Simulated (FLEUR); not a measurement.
**TiSe: 7 runs along one coordinate**

System: TiSe (P6₃/mmc, 4 atoms in the cell).
Method: Kohn-Sham DFT of a periodic cell, PBE, all-electron, no spin polarisation (FLEUR MaX-R8.1 (later development tree)).

The 7 runs differ only in the geometry, by an even scaling of the cell at fixed fractional positions. The structure derives from an entry of the Crystallography Open Database.

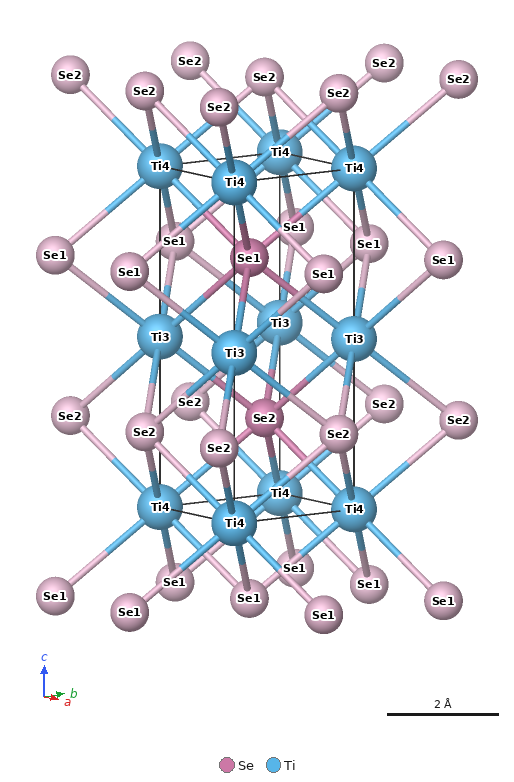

Figure 1. The structure of run 4 (ball-and-stick view of the cell of the calculation, seen at an oblique angle; neighbours outside the cell are drawn fainter; atoms are numbered from 1 in the order of the input).

### Input of run 4
```
<?xml version="1.0" encoding="UTF-8" standalone="no"?>
<fleurInput fleurInputVersion="0.39">
   <comment>
      TiSe                                                                                                
   </comment>
   <calculationSetup>
      <cutoffs Kmax="3.93" Gmax="12.2" GmaxXC="12.2" numbands="0"/>
      <scfLoop itmax="60" minDistance="0.00001" maxIterBroyd="15" imix="Anderson" alpha="0.05" precondParam="0.0" spinf="2.0" sdNocoIR="T"/>
      <coreElectrons ctail="T" frcor="F" kcrel="0" coretail_lmax="0"/>
      <xcFunctional name="pbe" relativisticCorrections="F"/>
      <magnetism jspins="1"/>
      <soc l_soc="F" theta="0.0" phi="0.0" spav="F"/>
      <expertModes spex="0" secvar="F"/>
      <geometryOptimization l_f="T" forcealpha="1.0" forcemix="BFGS" epsdisp="0.0005" epsforce="0.0002"/>
      <ldaU l_linMix="F" mixParam="0.05" spinf="1.0"/>
   </calculationSetup>
   <cell>
      <bzIntegration valenceElectrons="56.0" mode="hist" fermiSmearingEnergy="0.00183747">
         <kPointListSelection listName="default-1"/>
         <!-- k-points included here -->
         <xi:include xmlns:xi="http://www.w3.org/2001/XInclude" href="kpts.xml"> </xi:include>
      </bzIntegration>
      <!-- symmetry operations included here -->
      <xi:include xmlns:xi="http://www.w3.org/2001/XInclude" href="sym.xml"> </xi:include>
      <bulkLattice scale="1.0">
         <bravaisMatrix>
            <row-1>    6.7255352774514003     0.0000000000000000     0.0000000000000000</row-1>
            <row-2>   -3.3627676387257002     5.8244844043802626     0.0000000000000000</row-2>
            <row-3>    0.0000000000000000     0.0000000000000000    11.7540964950119982</row-3>
         </bravaisMatrix>
      </bulkLattice>
   </cell>
   <atomSpecies>
      <species name="Selenium (Se)" element="Se" atomicNumber="34">
         <mtSphere radius="2.19" gridPoints="747" logIncrement="0.017"/>
         <atomicCutoffs lmax="9" lnonsphr="7"/>
         <electronConfig flipSpins="F">
            <coreConfig>(1s1/2) (2s1/2) (2p1/2) (2p3/2) (3s1/2) (3p1/2) (3p3/2)</coreConfig>
            <valenceConfig>(3d3/2) (3d5/2) (4s1/2) (4p1/2) (4p3/2)</valenceConfig>
            <stateOccupation state="(4p1/2)" spinUp="0.666667" spinDown="0.666667"/>
            <stateOccupation state="(4p3/2)" spinUp="1.333333" spinDown="1.333333"/>
         </electronConfig>
         <energyParameters s="4" p="4" d="4" f="4"/>
         <lo type="SCLO" l="2" n="3" eDeriv="0"/>
         <lo type="SCLO" l="0" n="4" eDeriv="2"/>
         <lo type="SCLO" l="1" n="4" eDeriv="2"/>
         <lo type="SCLO" l="3" n="4" eDeriv="2"/>
      </species>
      <species name="Titanium (Ti)" element="Ti" atomicNumber="22">
         <mtSphere radius="2.19" gridPoints="747" logIncrement="0.016"/>
         <atomicCutoffs lmax="9" lnonsphr="7"/>
         <electronConfig flipSpins="F">
            <coreConfig>(1s1/2) (2s1/2) (2p1/2) (2p3/2)</coreConfig>
            <valenceConfig>(3s1/2) (3p1/2) (3p3/2) (4s1/2) (3d3/2) (3d5/2)</valenceConfig>
            <stateOccupation state="(3d3/2)" spinUp="0.400000" spinDown="0.400000"/>
            <stateOccupation state="(3d5/2)" spinUp="0.600000" spinDown="0.600000"/>
         </electronConfig>
         <energyParameters s="4" p="4" d="3" f="4"/>
         <lo type="SCLO" l="0" n="3" eDeriv="0"/>
         <lo type="SCLO" l="1" n="3" eDeriv="0"/>
         <lo type="SCLO" l="1" n="3" eDeriv="1"/>
         <lo type="SCLO" l="2" n="3" eDeriv="2"/>
         <lo type="SCLO" l="3" n="4" eDeriv="2"/>
      </species>
   </atomSpecies>
   <atomGroups>
      <atomGroup species="Selenium (Se)">
         <relPos label="                   1">-1.000/3.000 1.000/3.000 -1.000/4.000</relPos>
         <relPos label="                   2">1.000/3.000 -1.000/3.000 1.000/4.000</relPos>
         <force calculate="T" relaxXYZ="TTT"/>
      </atomGroup>
      <atomGroup species="Titanium (Ti)">
         <relPos label="                   3">.0000000000 .0000000000 1.000/2.000</relPos>
         <relPos label="                   4">.0000000000 .0000000000 .0000000000</relPos>
         <force calculate="T" relaxXYZ="TTT"/>
      </atomGroup>
   </atomGroups>
   <output dos="F" band="F" slice="F">
      <checks vchk="F" cdinf="F"/>
      <bandDOS minEnergy="-.5*Htr" maxEnergy="0.5*Htr" sigma="0.015" storeEVData="T"/>
      <vacuumDOS vacdos="F" integ="F" star="F" nstars="0" locx1="0.0" locy1="0.0" locx2="0.0" locy2="0.0" nstm="0" tworkf="0.0"/>
      <unfoldingBand unfoldBand="F" supercellX="1" supercellY="1" supercellZ="1"/>
      <plotting iplot="0" polar="F">
         <plot TwoD="T" vec1="  1.0  0.0  0.0" vec2="  0.0  1.0  0.0" vec3="  0.0  0.0  1.0" zero="  0.0  0.0  0.0" file="plot"/>
      </plotting>
      <chargeDensitySlicing numkpt="0" minEigenval="0.0" maxEigenval="0.0" nnne="0" pallst="F"/>
      <specialOutput eonly="F"/>
      <moessbauerParams electricFieldGradient="T" isomerShift="T" coreHyperfine="T" valenceHyperfine="T"/>
      <magneticCircularDichroism mcd="F" energyLo="-10.0" energyUp="0.0"/>
   </output>
  <!-- We include the file relax.xml here to enable relaxations (see documentation) -->
  <xi:include xmlns:xi="http://www.w3.org/2001/XInclude" href="relax.xml"> <xi:fallback/> </xi:include>
</fleurInput>
```

Command:
```bash
inpgen -f crystal.txt -profile fastHighL; fleur_MPI
```

Run 2 has the same physical settings and fractional positions; its lattice vectors (Å) are:
```
   3.510900    0.000000    0.000000
  -1.755450    3.040528    0.000000
   0.000000    0.000000    6.135936
```

### Results, with one run withheld

| run | volume per atom (Å³) | free energy per atom, from the lowest run given (meV) |
| --- | --- | --- |
| 1 | 16.034 | 65.46 |
| 2 | 16.375 | ? |
| 3 | 16.716 | 21.36 |
| 4 | 17.058 | 8.92 |
| 5 | 17.399 | 2.13 |
| 6 | 17.740 | 0.00 |
| 7 | 18.081 | 2.37 |

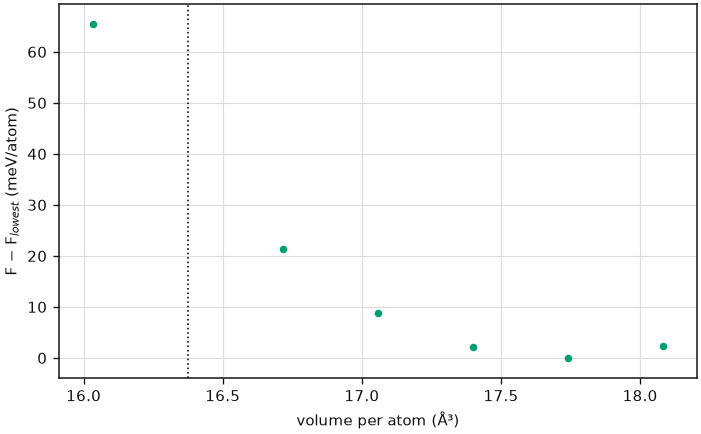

Figure 2. Free energy per atom of the runs given; the dotted line marks run 2.

Estimate the energy of run 2 from the others.

A cubic polynomial in V^(−2/3) (the Birch–Murnaghan form), fitted to the 6 runs given, misses them by at most 0.06 meV per atom. With x = V^(−2/3) − 0.15037 Å⁻², it reads F = 6.5844 + 4045.5 x + 6.3381e+05 x² + 2.4937e+06 x³ (meV per atom). At run 2 it gives 39.92 meV per atom, and the run itself gives 40.06. The fit has its minimum at 17.722 Å³ per atom, where V d²F/dV² gives 106 GPa. Cell shape and fractional positions are held, so this is the stiffness under even scaling; the relaxed bulk modulus wasn't computed.

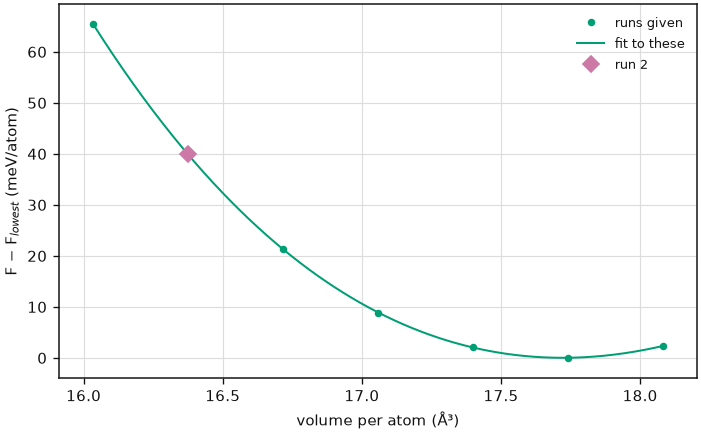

Figure 3. The fit and the withheld run.

### Output (run 2)
```
Welcome to FLEUR        (www.flapw.de)
      MaX-Release 8.1          (www.max-centre.eu)

 ========== k-point set info ==========
 Selected k-point list: default-1
 k-point list type: mesh
 9 x 9 x 5
 Number of k points: 36

 ------------Calculation Setup---------------------------
 Number of MPI-tasks      :            1
 Number of PE/node        :            1
 Number of OMP-threads    :            1
 Most efficient MPI parallelization for:
           1           2           3           4           6           9          12          18          36
 Additional eigenvalue parallelization possible
 Number of basis functions:          603
 Approximate size of matrices (H+S) per k-point:         0.005 GB
 --------------------------------------------------------

 Iteration:     1   Distance:       5.27345182 me/bohr^3

 Iteration:     2   Distance:       4.94311177 me/bohr^3

 Iteration:     3   Distance:       1.68832234 me/bohr^3

 Iteration:     4   Distance:       0.53778644 me/bohr^3

 Iteration:     5   Distance:       0.42513555 me/bohr^3

 Iteration:     6   Distance:       0.19307857 me/bohr^3

 Iteration:     7   Distance:       0.05538865 me/bohr^3

 Iteration:     8   Distance:       0.05199288 me/bohr^3

 Iteration:     9   Distance:       0.00681512 me/bohr^3

 Iteration:    10   Distance:       0.00598686 me/bohr^3

 Iteration:    11   Distance:       0.00169582 me/bohr^3

 Iteration:    12   Distance:       0.00020171 me/bohr^3

 Iteration:    13   Distance:       0.00012974 me/bohr^3

 Iteration:    14   Distance:       0.00002277 me/bohr^3

 Iteration:    15   Distance:       0.00002026 me/bohr^3

 Iteration:    16   Distance:       0.00001634 me/bohr^3

 Iteration:    17   Distance:       0.00000262 me/bohr^3

 ********************************************************************
 Run finished successfully
 Stop message:
   all done
 ********************************************************************
```

Wall time of the runs with 4 atoms in the input: PBE equation of state (6 runs), 73 s to 1.8 min each; PBE single point, 2.5 min. They ran on one thread of Arm Neoverse V1. This isn't a like-for-like benchmark. The hosts were shared with other jobs.
